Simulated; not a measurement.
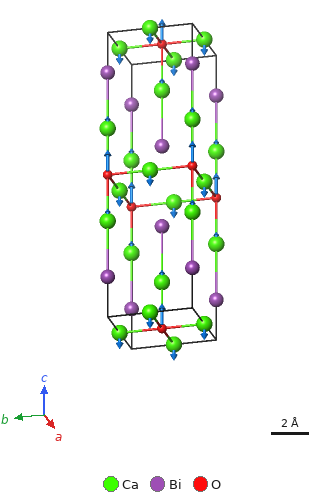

Lattice vibrations of a crystal of Ca4Bi2O, space group I4/mmm (No. 139), at the zone centre. The optical levels lie at 35, 58 (×2), 86, 114 (×2), 134, 138 (×2), 139 (×2), 148, 153, 233 (×2), 285, 292 (×2) cm⁻¹. One mode is drawn. The blue arrows give the relative displacements of the atoms. The picture is a ball-and-stick view of the conventional cell (2 times the calculation's cell), seen from a free direction. Lengths and directions refer to the drawn axes. Only the shorter bonds are drawn.

Computed with DFT PBE, scalar-relativistic, plane waves, PAW. Settings: plane-wave cutoff 420 eV; k-point mesh 8 × 8 × 8; occupations gaussian; smearing width 0.05 eV; no spin polarisation.

Frequencies are those without the non-analytic (LO–TO) term.

> Which of these frequencies is the drawn mode's?

The level at 285 cm⁻¹. This is the A₂u mode, optical level 11 of 12, counted from below, infrared-active by symmetry. The Bi atoms stay at rest; the O and Ca (4e) sublattices move against the Ca (4c) sublattice, along c; the kinetic energy is shared as Ca 61 %, O 39 %.

Timing: the PBE phonon run behind this needed 2.9 min of wall time on 2 threads of Intel Xeon 6975P-C (Granite Rapids), with a peak memory of 1.4 GiB. Launch command: `dft run input.yaml --threads 2 --pin off --max-ram 5120MiB --backend cpu --events-out ev --progress --plain --runs-dir out`. The host was shared, and the program was a development build.
